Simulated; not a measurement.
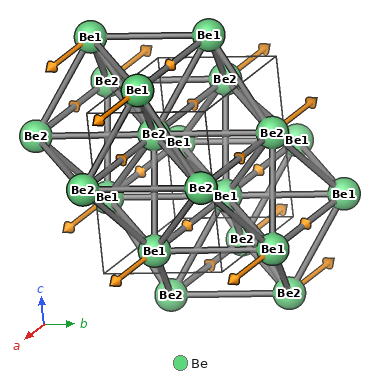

The system is Be (P6_3/mmc, No. 194; 2 atoms in the cell); the picture shows the reference structure; orange arrows give the pattern of the mode. 
- The energy is mapped over a normal mode and a strain (zone-centre modes of the 2-atom cell of this scan) (x along [1 0 0], y along [1 2 0], z along [0 0 1] of the conventional cell).
- Coordinates scanned: (1) amplitude of mode 4 (485 cm⁻¹), largest displacement in the unstrained cell; (2) equal normal strain along x, y and z.
- Nothing is relaxed (the pattern is fixed in fractional coordinates).
- The scan uses a 9 × 7 grid; 35 points were computed and 28 follow by symmetry.
- Points are written as (first, second).
- Energies: meV per cell, counted from the lowest grid point.
- These are results of DFT PBE+D3(BJ), scalar-relativistic, plane waves, PAW, not measurements. Settings: cutoff 520 eV, k-mesh 24×24×12 in the order of the run's cell vectors, gaussian smearing 0.15 eV, no spin polarisation.

Its coordinates:

```yaml
crystal:
  lattice:
    - [2.21420, 0.00000, 0.00000]
    - [-1.10710, 1.91755, 0.00000]
    - [0.00000, 0.00000, 3.50011]
  atoms:
    - { symbol: Be, position: [0.33333, 0.66667, 0.25000] }
    - { symbol: Be, position: [0.66667, 0.33333, 0.75000] }
```

Range: amplitude of mode 4 (485 cm⁻¹), largest displacement in the unstrained cell from −0.139 to 0.139 Å; equal normal strain along x, y and z from −2.50 to 2.50 %.

Question: What landscape does the calculation give?

Answer: The lowest grid point is at (0.000 Å, 0.00 %). No other kind of well shows on this grid. The highest grid point, (−0.139 Å, −2.50 %), lies 195 meV above the lowest.

| second ↓, first → | −0.139 | −0.104 | −0.070 | −0.035 | 0.000 | 0.035 | 0.070 | 0.104 | 0.139 |
| --- | --- | --- | --- | --- | --- | --- | --- | --- | --- |
| 2.50 | 168 | 110 | 68 | 42 | 33 | 42 | 68 | 110 | 168 |
| 1.67 | 154 | 94 | 51 | 24 | 15 | 24 | 51 | 94 | 154 |
| 0.83 | 146 | 85 | 40 | 13 | 4 | 13 | 40 | 85 | 146 |
| 0.00 | 146 | 83 | 37 | 9 | 0 | 9 | 37 | 83 | 146 |
| −0.83 | 154 | 90 | 42 | 14 | 4 | 14 | 42 | 90 | 154 |
| −1.67 | 170 | 104 | 56 | 26 | 16 | 26 | 56 | 104 | 170 |
| −2.50 | 195 | 127 | 77 | 47 | 37 | 47 | 77 | 127 | 195 |

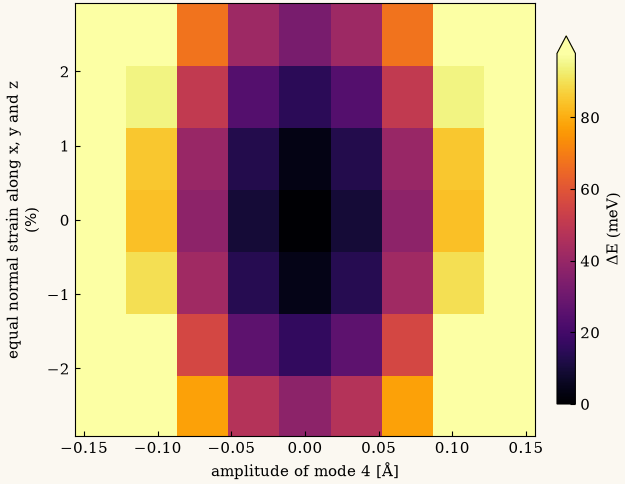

In the figure: one coloured cell a grid point, one colour for all values above the top of the scale.

Each point was launched as `dft run input.yaml --threads 1 --pin off --max-ram 2048MiB --backend cpu --events-out ev --progress --plain --runs-dir out`. The whole map (35 points run) took 8.1 min on 1 thread of Arm Neoverse V1, on a shared host.
